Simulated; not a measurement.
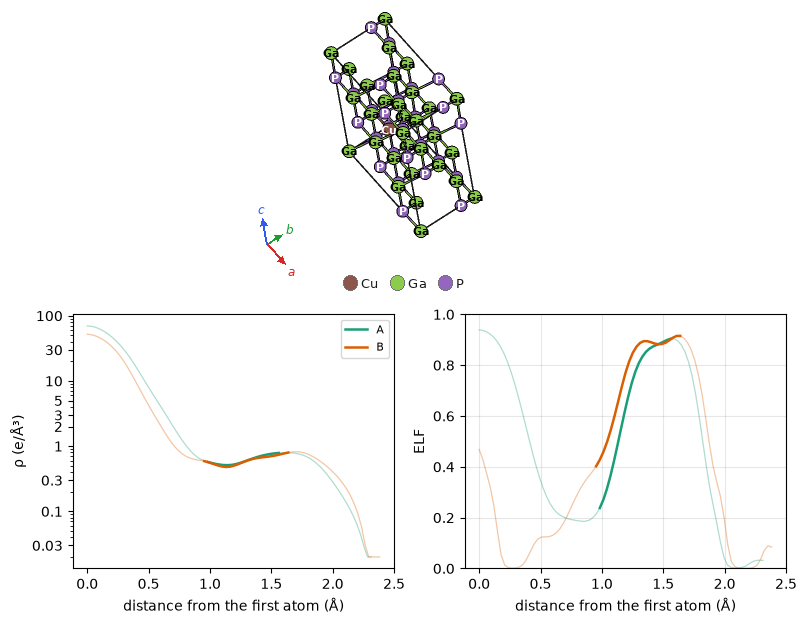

Figure. Ga15CuP16 (cell with a defect). Valence pseudo-density and electron localisation function along straight lines between neighbouring atoms. Thin, pale parts lie inside the atomic spheres. The structure is drawn too.

Spin-polarised.

Level of theory: DFT PBE, scalar-relativistic, plane waves, PAW.

The density is the valence pseudo-density of a PAW calculation; it isn't the true density close to the nuclei.

Q: Which curve belongs to which contact (Cu–P and Ga–P)? The first atom named is at distance zero.

A: Curve A: Cu–P (2.31 Å): ρ at the midpoint is about 0.51 e/Å³; the ELF peaks at about 0.90 in the valence shell of P, 0.8 Å from its nucleus, and is about 0.55 at the midpoint. Curve B: Ga–P (2.38 Å): ρ at the midpoint is about 0.5 e/Å³; the ELF peaks at about 0.90 in the valence shell of P, 0.7 Å from its nucleus, and is about 0.75 at the midpoint.

A run of the PBE relaxation behind this (32 atoms in its input) took 2.5 min (wall time) on 4 threads of Arm Neoverse V1, with a peak memory of 2.4 GiB. The host was shared, so the time is rough. The program was a development build.
